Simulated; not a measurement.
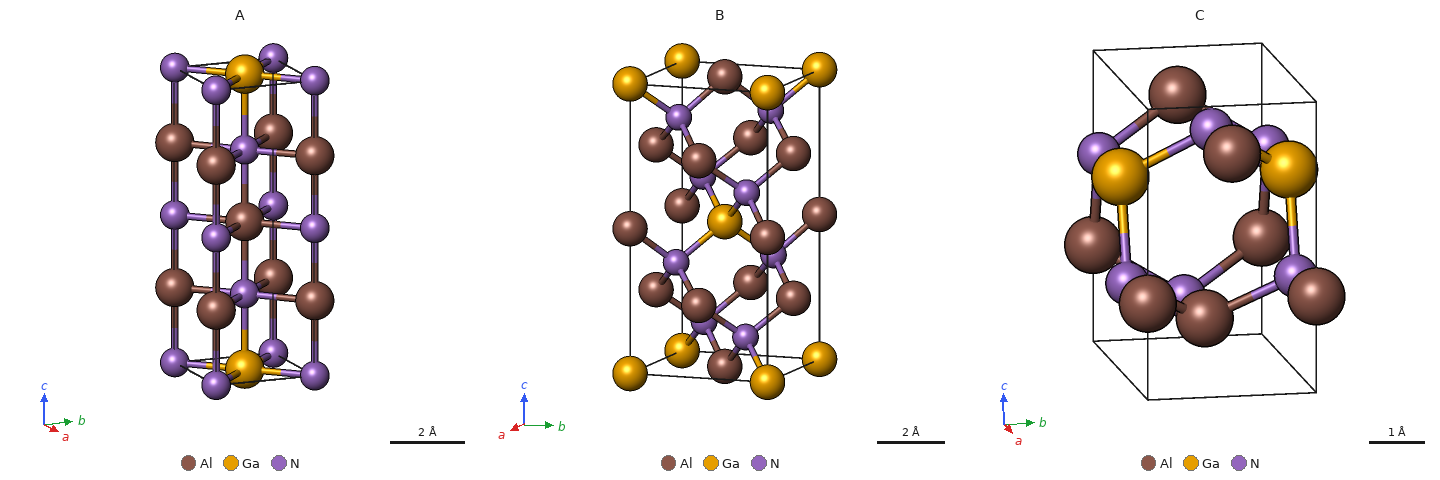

Three structures of Al3GaN4, each relaxed to rest (conventional cells in solid outline, small ones repeated, each panel with its own scale). Method: DFT PBE, scalar-relativistic, plane waves, PAW, without spin polarisation.

Give the type and space group of each panel.

A: 8 atoms a cell on a primitive tetragonal lattice, P4/mmm; B: 16 atoms a cell on a body-centred tetragonal lattice, I-42m; C: 8 atoms a cell on a primitive monoclinic lattice, Pm.

Which of these is lowest in energy, and how far above it do the others lie?

C, then B (+12 meV/atom) and A (+265 meV/atom), energies at zero smearing.

Collect the results in a table.

| panel | structure | E − E(lowest) (meV/atom) | volume (Å³/atom) | gap (eV) |
| --- | --- | --- | --- | --- |
| C | Pm | 0 | 10.9 | 3.37 |
| B | I-42m | 12 | 10.9 | 3.30 |
| A | P4/mmm | 265 | 8.8 | 2.33 |

Some of these may be structure types tried for this composition rather than known phases, and the most stable form need not be among them. Gaps are taken on the k-mesh, the band path or extra points of each run.

Run times: 3 timed runs behind this (PBE cell relaxation; inputs of 8 atoms) took 26 to 72 s of wall time each, on one thread of Arm Neoverse V2 or Intel Xeon at 2.7 GHz. The hosts were shared with other jobs. The program was a development build.
